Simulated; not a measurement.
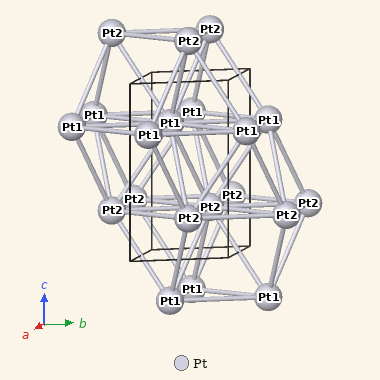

The system is Pt (P6_3/mmc, No. 194; 2 atoms in the cell); the picture shows the reference structure. The energy is mapped over the lattice constants a and c of the conventional cell. Coordinates scanned: (1) lattice constant a (and b); (2) lattice constant c. Nothing is relaxed (symmetry fixes all fractional coordinates). Grid: 9 × 9 points. Points are written as (first, second). Energies: meV/atom, counted from the lowest grid point. Level of theory: DFT PBE, scalar-relativistic, plane waves, PAW. Settings: cutoff 420 eV, k-mesh 18×18×10 in the order of the run's cell vectors, gaussian smearing 0.15 eV, no spin polarisation.

Its coordinates:

```xyz
2
Lattice="2.7585 0.0000 0.0000 -1.3793 2.3890 0.0000 0.0000 0.0000 4.7814" Properties=species:S:1:pos:R:3 pbc="T T T"
Pt    1.3793    0.7963    3.5860
Pt    0.0000    1.5926    1.1953
```

Range: lattice constant a (and b) from 2.565 to 2.952 Å; lattice constant c from 4.542 to 5.021 Å.

> Predict the map.

The lowest grid point is at (2.759 Å, 4.781 Å). No other kind of well shows on this grid. The highest grid point, (2.565 Å, 4.542 Å), lies 601 meV/atom above the lowest.

| lattice constant c ↓, lattice constant a (and b) → | 2.565 | 2.614 | 2.662 | 2.710 | 2.759 | 2.807 | 2.855 | 2.903 | 2.952 |
| --- | --- | --- | --- | --- | --- | --- | --- | --- | --- |
| 5.021 | 327 | 164 | 70 | 31 | 36 | 75 | 141 | 228 | 331 |
| 4.961 | 336 | 167 | 67 | 22 | 21 | 55 | 117 | 199 | 297 |
| 4.901 | 351 | 175 | 68 | 17 | 10 | 38 | 95 | 172 | 266 |
| 4.841 | 372 | 188 | 74 | 16 | 3 | 25 | 76 | 147 | 236 |
| 4.781 | 400 | 208 | 86 | 20 | 0 | 16 | 60 | 125 | 208 |
| 4.722 | 436 | 235 | 104 | 30 | 2 | 11 | 47 | 106 | 182 |
| 4.662 | 481 | 270 | 130 | 47 | 10 | 10 | 39 | 90 | 158 |
| 4.602 | 535 | 314 | 163 | 71 | 24 | 15 | 35 | 77 | 138 |
| 4.542 | 601 | 367 | 206 | 102 | 45 | 25 | 35 | 68 | 120 |

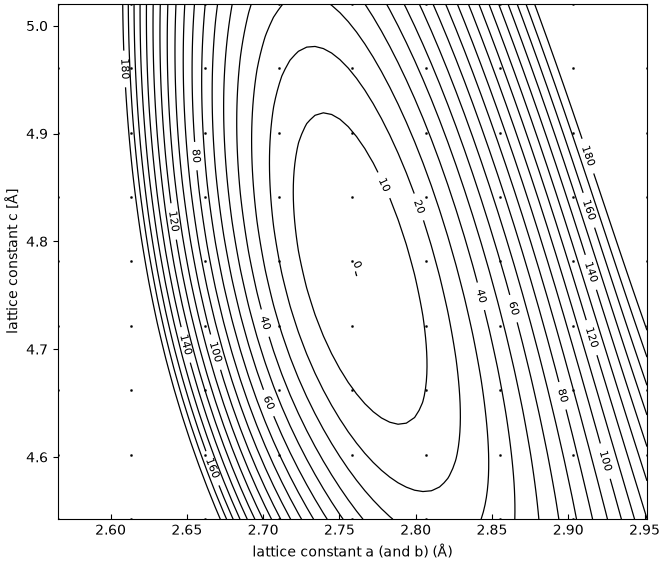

In the figure: contour lines labelled in meV/atom (none above 180), dots at the grid points. Between grid points the surface is interpolated.

Each point was launched as `dft run input.yaml --threads 1 --pin off --max-ram 2048MiB --backend cpu --events-out ev --progress --plain --runs-dir out`. The whole map (81 points run) took 4.3 min on 1 thread of Intel(R) Xeon(R) 6975P-C (Granite Rapids), on a shared host.
